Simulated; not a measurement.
## Electronic structure of BeO in real space

Input file:

```
crystal:
  lattice:
    - [2.66564086306, 0.0, 0.0]
    - [-1.33282043153, 2.30851270478, 0.0]
    - [0.0, 0.0, 4.32865601615]
  atoms:
    - { symbol: Be, position: [0.333333333333, 0.666666666667, 0.498633833309] }
    - { symbol: Be, position: [0.666666666667, 0.333333333333, -0.001366166691] }
    - { symbol: O, position: [0.333333333333, 0.666666666667, 0.876366166691] }
    - { symbol: O, position: [0.666666666667, 0.333333333333, 0.376366166691] }
kpoints:
  mp_grid: { grid: [8, 8, 6] }
scf:
  occupations: { method: fixed }
hamiltonian:
  xc: pbesol
  pseudopotentials: { kind: paw }
relax:
  f_tol: 0.002
  max_steps: 80
output:
  forces: true
  stress: true
  write_density: true
  write_potential: true
  elf: true
  volumetric_format: npy
```

Run with:

```sh
dft run input.yaml --threads 1 --pin off --max-ram 3072MiB --backend cpu --events-out ev --progress --plain --runs-dir out
```

Below, planes, directions and counts refer to the conventional cell (a = 2.67 Å, b = 2.67 Å, c = 4.33 Å, α = 90.00°, β = 90.00°, γ = 120.00°).

The fields are those of the relaxed geometry.

Space group P6₃mc; computed pressure about 7 GPa in this cell.

These are results of DFT, PBEsol, PAW with the program's default frozen-core files, scalar-relativistic; relaxation of atoms, not measurements.

The density is the valence pseudo-density of a PAW calculation; it isn't the true density close to the nuclei.

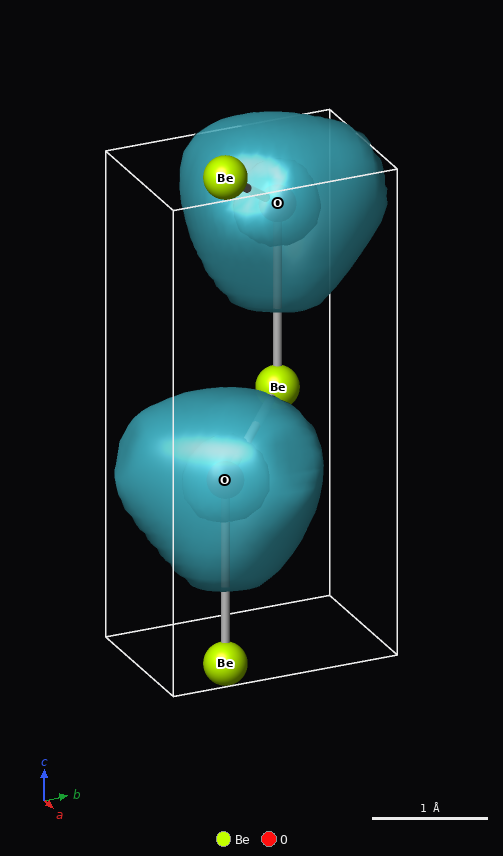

Figure 1. Isosurface of the ELF at 0.7 (cyan), seen slightly off an axis. Core shells and regions of very low density are left out. Sticks mark near contacts.

**Where are the electrons localised?**

At this value the surface marks out two regions wrapped around O (the valence shell of each), counted in one cell of 4 atoms. Regions shared between cells count once. Profiles from the grid: Be–O (1.63 Å): the ELF peaks at about 0.85 in the valence shell of O, 0.7 Å from its nucleus, and is about 0.85 at the midpoint.

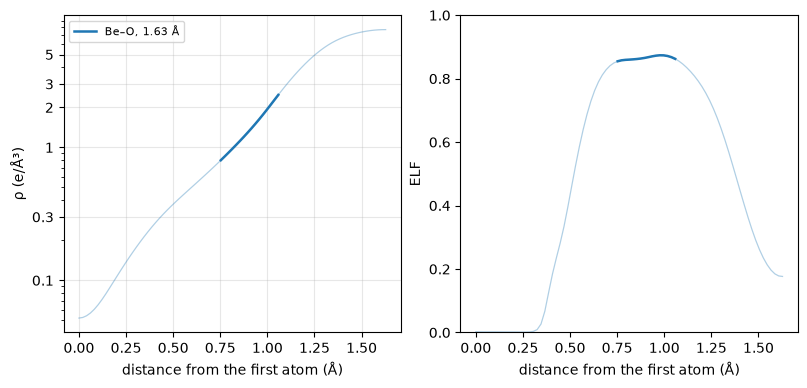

Figure 2. Valence pseudo-density and electron localisation function along straight lines between neighbouring atoms. Thin, pale parts lie inside the atomic spheres.

**What can be read from the curves?**

Be–O (1.63 Å): ρ is about 0.98 e/Å³ halfway; the ELF peaks at about 0.85 in the valence shell of O, 0.7 Å from its nucleus, and is about 0.85 at the midpoint.

**Metal or insulator at this level of theory?**

It is gapped, with a Kohn–Sham gap of 7.8 eV on the k-point mesh, an upper bound to the gap of this method.

Run time: the PBEsol relaxation behind this (4 atoms in its input) took 2.7 s (wall time) on one thread of Arm Neoverse V2, with a peak memory of 0.29 GiB. The host was shared with other jobs. The program was a development build.
